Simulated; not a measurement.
CrB2: several calculations on one system

### Relaxation

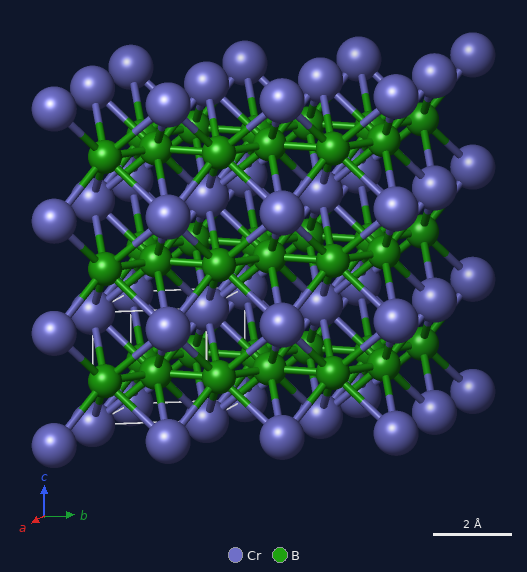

Crystalline CrB2 (set up in P6/mmm), before the relaxation. A ball-and-stick model of the cell of the calculation, repeated 2 × 3 × 3 with one cell outlined, seen slightly off an axis.

Case: relaxed at -3 GPa.

Computed with DFT PBEsol, scalar-relativistic, plane waves, PAW.

The input:
```yaml
crystal:
  lattice:
    - [2.9868884392, 0.0, 0.0]
    - [-1.4934442196, 2.5867212666, 0.0]
    - [0.0, 0.0, 2.9434592474]
  atoms:
    - { symbol: Cr, position: [0.0, 0.0, 0.0], spin: 0.55 }
    - { symbol: B, position: [0.3333333333, 0.6666666667, 0.5] }
    - { symbol: B, position: [0.6666666667, 0.3333333333, 0.5] }
basis:
  ecutwfc: 420
kpoints:
  mp_grid: { grid: [18, 18, 14] }
hamiltonian:
  xc: pbesol
scf:
  occupations: { method: gaussian, width: 0.1 }
output:
  forces: true
  stress: true
  eigenvalues: true
  populations: true
magnetization:
  spin_polarized: true
relax:
  adjacent_minimum: "off"
  f_tol: 0.008
  max_steps: 50
  cell: { stress_tol: 0.08, p_target: -3.0 }
```

Command:
```bash
dft run input.yaml --threads 1 --pin off --max-ram 2560MiB --backend cpu --events-out ev --progress --plain --runs-dir out
```

### What does the optimiser find from here?

The energy falls by 12.7 meV per cell of the calculation in 4 accepted moves (5 points after the start). With the target pressure of -3 GPa, the enthalpy E + pV changes by −7.6 meV per cell of the calculation. All forces vanish by symmetry, so only the cell relaxes. The pressure goes from −7.74 to −3.02 GPa. The SCF was repeated once at an unchanged geometry on a basis and grid sized afresh for the cell, which shifted the energy by 0.4 meV per cell of the calculation at most. No atom moves by more than 0.005 Å relative to the cell. The volume changes by −1.2 %, with a = b 2.987 → 2.956 Å (−1.0 %), c 2.943 → 2.969 Å (+0.9 %). Among the contacts that change: B2–B3 1.724 → 1.707 Å, Cr1–B2 2.267 → 2.262 Å. The space group stays P6/mmm (No. 191).

The end point in the same view:

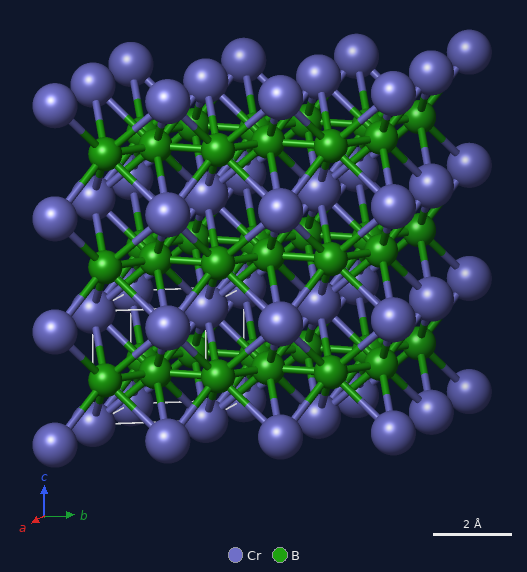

### Relaxation

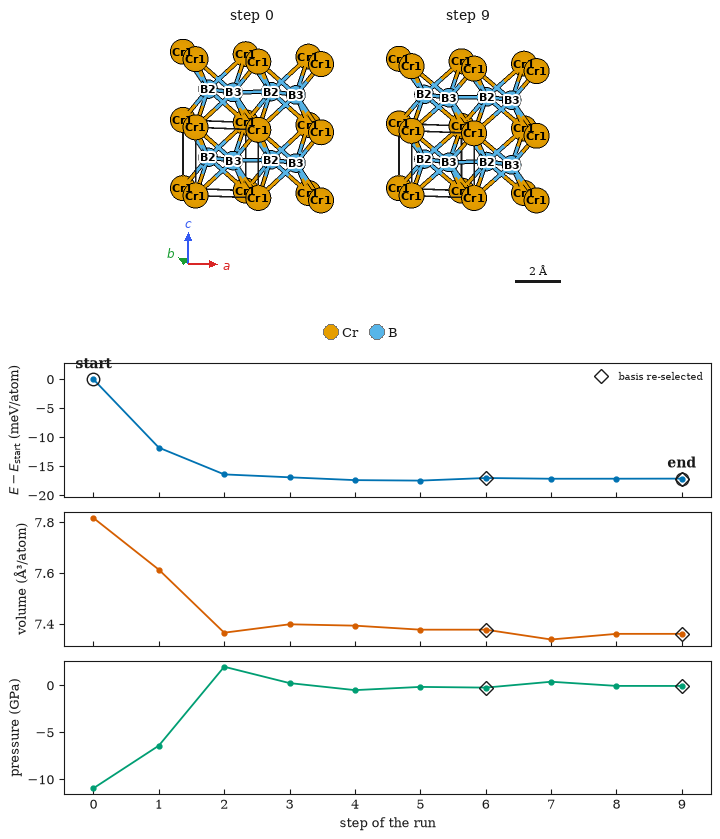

First and last geometry of a relaxation of crystalline CrB₂ (set up in P6/mmm) (coarse preliminary run), with the history of the run. A ball-and-stick model of the cell of the calculation, repeated 2 × 1 × 2 with one cell outlined, seen slightly off an axis.

The calculation used an electronic-structure code, DFT PBEsol, scalar-relativistic, plane waves, PAW.

The input:
```yaml
crystal:
  lattice:
    - [2.9700019705, 0.0, 0.0]
    - [-1.4850009853, 2.5720971558, 0.0]
    - [0.0, 0.0, 3.07]
  atoms:
    - { symbol: Cr, position: [0.0, 0.0, 0.0], spin: 1.26 }
    - { symbol: B, position: [0.3333333333, 0.6666666667, 0.5] }
    - { symbol: B, position: [0.6666666667, 0.3333333333, 0.5] }
basis:
  ecutwfc: 420
kpoints:
  mp_grid: { grid: [6, 6, 6] }
hamiltonian:
  xc: pbesol
scf:
  occupations: { method: gaussian, width: 0.1 }
output:
  forces: true
  stress: true
  eigenvalues: true
  populations: true
magnetization:
  spin_polarized: true
relax:
  adjacent_minimum: "off"
  f_tol: 0.05
  max_steps: 80
  cell: { stress_tol: 0.5 }
```

Run as
```bash
dft run input.yaml --threads 1 --pin off --max-ram 2560MiB --backend cpu --events-out ev --progress --plain --runs-dir out
```

### What do the curves and the structures tell?

It converged. The energy falls by 17.1 meV per atom in 7 accepted moves (9 points after the start). All forces vanish by symmetry, so only the cell relaxes. Pressure: −10.93 GPa at the start and −0.05 GPa at the end. The SCF was repeated twice at an unchanged geometry on a basis and grid sized afresh for the cell, which shifted the energy by 0.4 meV per atom at most. No atom moves by more than 0.005 Å relative to the cell. Cell: a = b 2.970 → 2.959 Å (−0.4 %), c 3.070 → 2.912 Å (−5.2 %). Volume −5.8 %. Among the contacts that change: Cr1–B2 2.301 → 2.245 Å, B2–B3 1.715 → 1.709 Å. The space group stays P6/mmm (No. 191).

```
step  E − E(0), meV/atom  pressure, GPa  volume, Å³/atom                      note
   0                0.00         -10.93            7.817                          
   1              -11.77          -6.40            7.614                          
   2              -16.38           1.99            7.365                          
   3              -16.88           0.25            7.399                          
   4              -17.37          -0.50            7.393                          
   5              -17.45          -0.16            7.377                          
   6              -17.00          -0.23            7.377  same geometry, new basis
   7              -17.13           0.39            7.339                          
   8              -17.12          -0.05            7.361                          
   9              -17.11          -0.05            7.361  same geometry, new basis
```

### Series

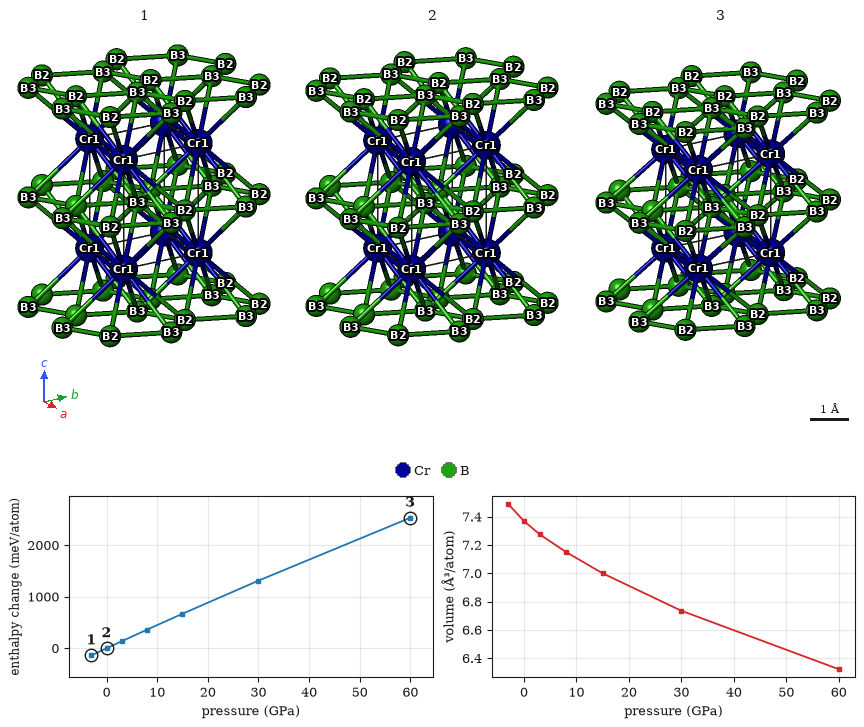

Members of a series of calculations on solid CrB₂ (set up in P6/mmm), marked on the first curve. The picture is a ball-and-stick view of the cell of the calculation, seen slightly off an axis.

These are results of DFT PBEsol, scalar-relativistic, plane waves, PAW, not measurements. (plane-wave cutoff 420 eV; occupations gaussian; smearing width 0.1 eV; collinear spin) The k-mesh is chosen for each cell (18×18×14, 18×18×16).

Q: How does the crystal respond to pressure?

A: The structure is relaxed at several pressures. 1 (pressure −3.0 GPa): enthalpy change −139 meV/atom, volume 7.49 Å³ per atom. 2 (pressure 0.0 GPa): enthalpy change 0.0 meV/atom, volume 7.37 Å³ per atom. 3 (pressure 60.0 GPa): enthalpy change 2534 meV/atom, volume 6.32 Å³ per atom. The rest compares 1 with 3. The drawn cell changes as follows: a = b 2.956 → 2.860 Å (−3.3 %), c 2.969 → 2.678 Å (−9.8 %); the volume changes by −15.6 %. Among the bonded contacts that change: B–Cr 2.262 → 2.126 Å, B–B 1.707 → 1.651 Å.

Time and hardware: 8 of the runs behind this (inputs of 3 atoms) took 59 s to 3.2 min of wall time each (median 82 s), on one thread of Arm Neoverse V2 or Intel Xeon at 2.5 GHz (Skylake/Cascade Lake). The hosts were shared with other jobs. The program was a development build.
